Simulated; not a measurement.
Consider Ta4N5.

```yaml
crystal:
  lattice:
    - [6.70941, 0.00000, 0.00000]
    - [0.00000, -6.70941, 0.00000]
    - [0.00000, 0.00000, -4.20112]
  atoms:
    - { symbol: Ta, position: [0.10447, 0.71425, 0.50000] }
    - { symbol: Ta, position: [0.60447, 0.21425, 0.00000] }
    - { symbol: Ta, position: [0.28575, 0.10447, 0.50000] }
    - { symbol: Ta, position: [0.78575, 0.60447, 0.00000] }
    - { symbol: Ta, position: [0.71425, 0.89553, 0.50000] }
    - { symbol: Ta, position: [0.21425, 0.39553, 0.00000] }
    - { symbol: Ta, position: [0.39553, 0.78575, 0.00000] }
    - { symbol: Ta, position: [0.89553, 0.28575, 0.50000] }
    - { symbol: N, position: [0.00000, 0.00000, 0.50000] }
    - { symbol: N, position: [0.50000, 0.50000, 0.00000] }
    - { symbol: N, position: [0.80100, 0.59062, 0.50000] }
    - { symbol: N, position: [0.30100, 0.09062, 0.00000] }
    - { symbol: N, position: [0.40938, 0.80100, 0.50000] }
    - { symbol: N, position: [0.90938, 0.30100, 0.00000] }
    - { symbol: N, position: [0.09062, 0.69900, 0.00000] }
    - { symbol: N, position: [0.59062, 0.19900, 0.50000] }
    - { symbol: N, position: [0.19900, 0.40938, 0.50000] }
    - { symbol: N, position: [0.69900, 0.90938, 0.00000] }
```

Space group I4/m; a structure from a database of computed crystals, not necessarily the ambient phase; computed pressure about 25 GPa in this cell; computed without spin polarisation.

All numbers below come from DFT PBE, scalar-relativistic, plane waves, PAW.

### What will maps of the valence pseudo-density and electron localisation function show?

Ta–N (2.04 Å): ρ is about 0.79 e/Å³ halfway; the ELF peaks at about 0.80 in the valence shell of N, 0.6 Å from its nucleus, and drops to about 0.20 between the two atoms (no localised pair shows between them).
Ta–Ta (2.89 Å): ρ is about 0.33 e/Å³ halfway; the ELF is about 0.30 at the midpoint.
Ta–N (2.13 Å): the density is about 0.66 e/Å³ at the midpoint; the ELF peaks at about 0.80 in the valence shell of N, 0.6 Å from its nucleus, and is about 0.20 at the midpoint; no shared electron pair shows on this line.
Ta–N (2.20 Å): ρ at the midpoint is about 0.58 e/Å³; the ELF peaks at about 0.80 in the valence shell of N, 0.7 Å from its nucleus, and is about 0.20 at the midpoint; no shared electron pair shows on this line.

### Does the calculation give a band gap?

It has no gap at the Fermi level in this calculation; for some compounds with open d or f shells that is a failure of the functional, or of the magnetic order tried, and not a property.

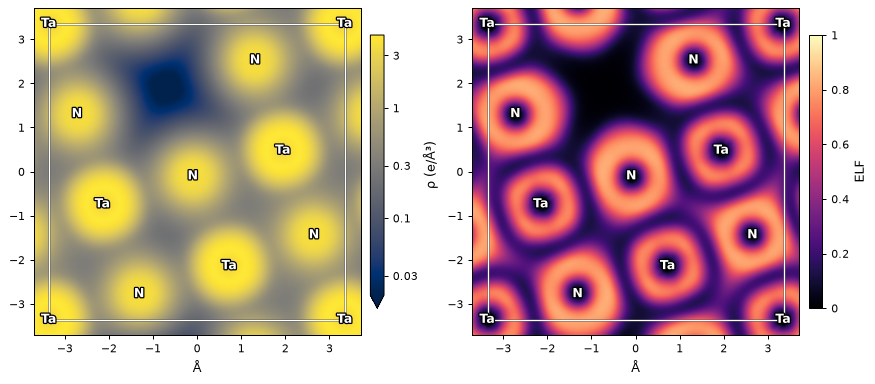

Computed valence pseudo-density and electron localisation function on the (001) plane of the conventional cell, in this order. 

The run behind this (9 atoms in its input) took 2 min (wall time) on 2 threads of Intel Xeon Platinum 8259CL (Skylake/Cascade Lake), with a peak memory of 0.8 GiB. Command: `dft run input.yaml --threads 2 --pin off --max-ram 5120MiB --backend cpu --events-out ev --progress --plain --runs-dir out`. The host was shared with other jobs. The program was a development build.
